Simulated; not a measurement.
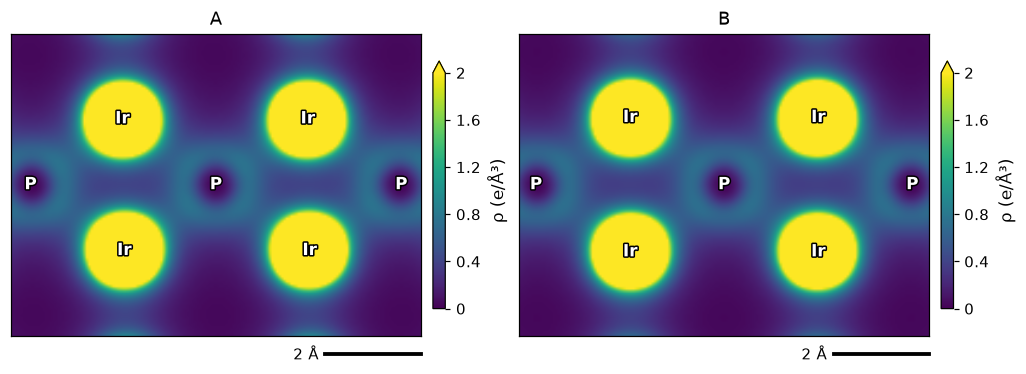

PIr₂. The valence charge density (pseudo) of two cells that differ in size and shape, on the (011̄) plane of each (indices in the axes of the calculation cell), at one length scale and on one colour scale; one has 14.1 and the other 14.7 Å³ an atom.

Computed without spin polarisation.

The calculation used an electronic-structure code, DFT, LDA, PAW with the program's default frozen-core files, scalar-relativistic.

Which is the denser cell? Describe the effect of the change.

Answer. Panel A is the smaller cell, by 4 % in volume. From the larger cell to the smaller, the shortest P–Ir contact goes from 2.43 to 2.37 Å, and the density at its midpoint from 0.63 to 0.7 e/Å³; the pressure goes from −15 to −4.8 GPa.

Time and hardware: of two timed runs behind this, the shorter took 6.6 s of wall time and the longer 7.9 s, on one thread of Intel Xeon Platinum 8488C (Sapphire Rapids). Shared hosts; development build.
